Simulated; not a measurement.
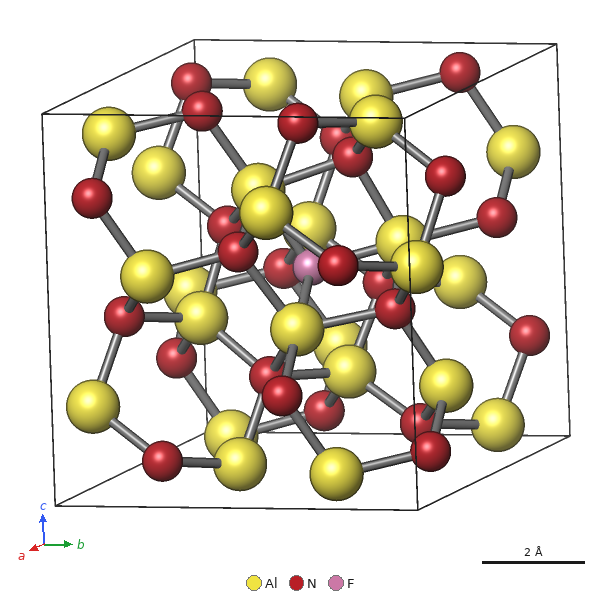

We look at a ball-and-stick model of the crystal slightly off an axis. The supercell is outlined; an atom on or near a face, edge or corner is repeated at each equivalent position. The host is AlN, in a cell of 48 sites, and the cell carries a charge of -1.

Where does the cell differ from the host, and how?

An interstitial fluorine atom. It is bonded to three Al in a trigonal pyramidal arrangement at about 1.9 Å.

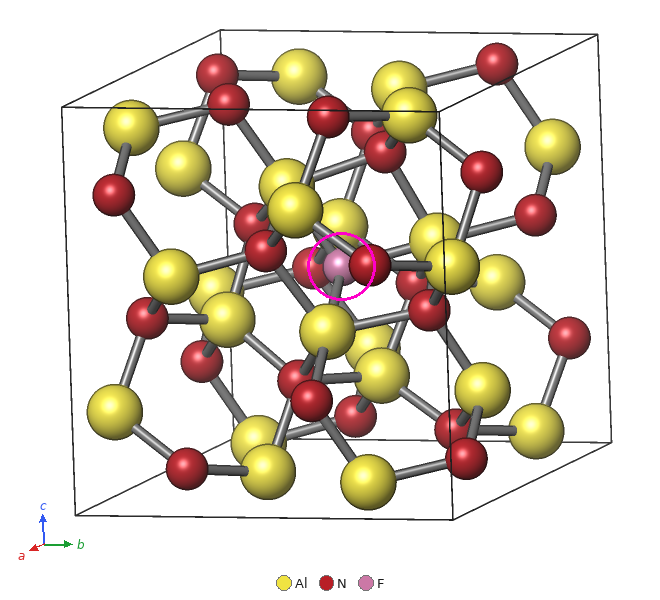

The same cell with a ring at the defect's site.

The atoms were relaxed in the host's cell with DFT PBE, scalar-relativistic, plane waves, PAW.

Time and hardware: the PBE relaxation behind this (49 atoms in its input) took 20 s on 4 threads of AMD EPYC 9R45 (Zen 5), with a peak memory of 1.8 GiB. The machine was shared, so the time is rough. The program was a development build.
